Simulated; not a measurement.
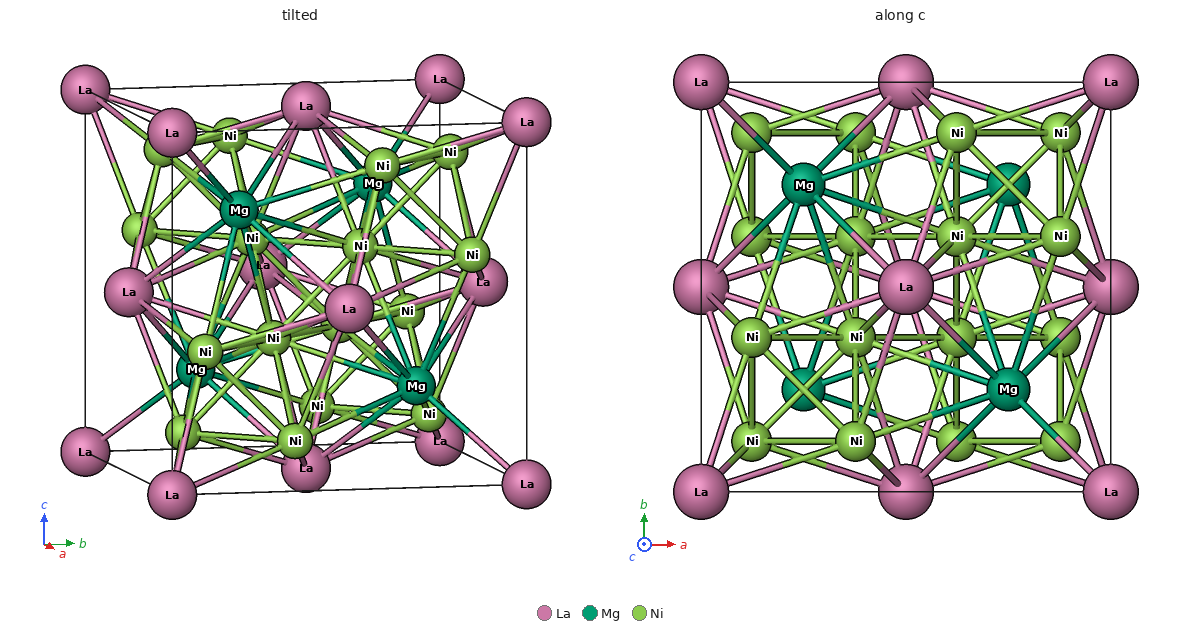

The structure above is drawn in ball-and-stick style and viewed slightly off an axis and along the c axis. The lines enclose the conventional unit cell; boundary atoms appear with their images.

LaMgNi$_{4}$, space group F-43m (No. 216), a = 7.146 Å, b = 7.146 Å, c = 7.146 Å, α = 90.00°, β = 90.00°, γ = 90.00°. The model was built from a structure listed in the Materials Project. Earlier steps of the study, as a rule a relaxation of our own, may have changed the cell and positions, so they can lie some per cent off the listed ones. A calculation with the program used it as input.

This one geometry was computed with an electronic-structure code (DFT, plane waves, PAW) at four levels of theory: LDA, PBE with spin-orbit coupling, r2SCAN and PBEsol.

Which level gives the highest pressure at this volume, and what does that say about its equilibrium volume?

Highest: PBE with spin-orbit coupling (0.0 GPa), which points to the largest equilibrium volume. Lowest, with the smallest volume: LDA (-9.7 GPa). Levels within 0.5 GPa of each other can't be told apart.

How does the band gap change with the level of theory?

All levels give a metal.

Collect the results in a table.

| level | cutoff (eV) | k-mesh of the run's cell | gap (eV) | pressure (GPa) | absolute moment (μB/atom) |
| --- | --- | --- | --- | --- | --- |
| LDA | 420 | 8×8×8 | metal | -9.7 | 0.07 |
| PBE with spin-orbit coupling | 420 | 8×8×8 | metal | 0.0 | 0.09 |
| r2SCAN | 500 | 8×8×8 | metal | -3.1 | 0.21 |
| PBEsol | 420 | 8×8×8 | metal | -5.6 | 0.09 |

Gaps are taken on the k-mesh or band path of each run.

Wall-clock times with 6 atoms in the input: PBEsol single point, 25 s; LDA single point, 26 s; r2SCAN single point, 79 s; PBE single point with spin-orbit coupling, 5.9 min. They ran on 4 threads of Arm Neoverse N1. Launch command: `dft run input.yaml --threads 4 --pin off --max-ram 7168MiB --backend cpu --events-out ev --progress --plain --runs-dir out`. The times give a sense of scale, and aren't a controlled comparison. The hosts were shared with other jobs. The program was a development build.
